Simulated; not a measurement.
Input of the run:

```
crystal:
  lattice:
    - [6.3144062713, 0.0, 0.0]
    - [-3.1572031357, 5.4684362408, 0.0]
    - [0.0, 0.0, 19.1452666268]
  atoms:
    - { symbol: S, position: [0.6666666667, 0.3333333333, 0.4178578526] }
    - { symbol: S, position: [0.6666666667, 0.8333333333, 0.4178578526] }
    - { symbol: S, position: [0.1666666667, 0.3333333333, 0.4178578526] }
    - { symbol: S, position: [0.1666666667, 0.8333333333, 0.4178578526] }
    - { symbol: W, position: [0.3333333333, 0.1666666667, 0.5000316756] }
    - { symbol: W, position: [0.3333333333, 0.6666666667, 0.5000316756] }
    - { symbol: W, position: [0.8333333333, 0.1666666667, 0.5000316756] }
    - { symbol: W, position: [0.8333333333, 0.6666666667, 0.5000316756] }
    - { symbol: S, position: [0.6666666667, 0.3333333333, 0.5821421474] }
    - { symbol: S, position: [0.6666666667, 0.8333333333, 0.5821421474] }
    - { symbol: S, position: [0.1666666667, 0.3333333333, 0.5821421474] }
    - { symbol: S, position: [0.1666666667, 0.8333333333, 0.5821421474] }
basis:
  ecutwfc: 420
kpoints:
  mp_grid: { grid: [3, 3, 1] }
hamiltonian:
  xc: pbe
  dispersion: d3bj
scf:
  occupations: { method: gaussian, width: 0.05 }
output:
  forces: true
  eigenvalues: true
  write_density: true
  write_potential: true
  elf: true
  volumetric_format: npy
relax:
  adjacent_minimum: "off"
  f_tol: 0.03
  max_steps: 70
  constraints: [{ sites: [0, 1, 2, 3] }]
efield:
  axis: 3
  dipole_correction: true
  ramp_width: 0.04
```

Command:
```bash
dft run input.yaml --threads 2 --pin off --max-ram 6144MiB --backend cpu --events-out ev --progress --plain --runs-dir out
```

What does the potential across the slab give for the band edges against vacuum?

From the vacuum level at the right face the ionisation potential is 5.68 eV and the electron affinity 3.75 eV; the left face gives the same. The slab's gap, their difference before rounding, is 1.93 eV. The two vacuum levels nearly agree, so the slab has next to no dipole along its normal. The outermost atoms are 3.2 Å apart, which leaves 16.0 Å of vacuum in a cell 19.1 Å high.

Spin-orbit coupling is left out, which matters for W.

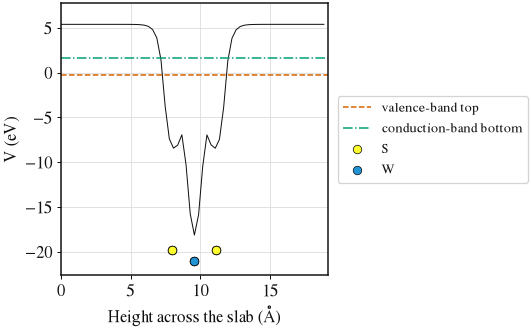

Plane-averaged electrostatic potential energy of an electron across the slab; circles at the bottom mark the heights of the atoms (positions after relaxation).

Timing: a run of the PBE+D3(BJ) relaxation behind this (12 atoms in its input) took 19 s (wall time) on 2 threads of Arm Neoverse V1, with a peak memory of 0.85 GiB. The host was shared with other jobs. The program was a development build.
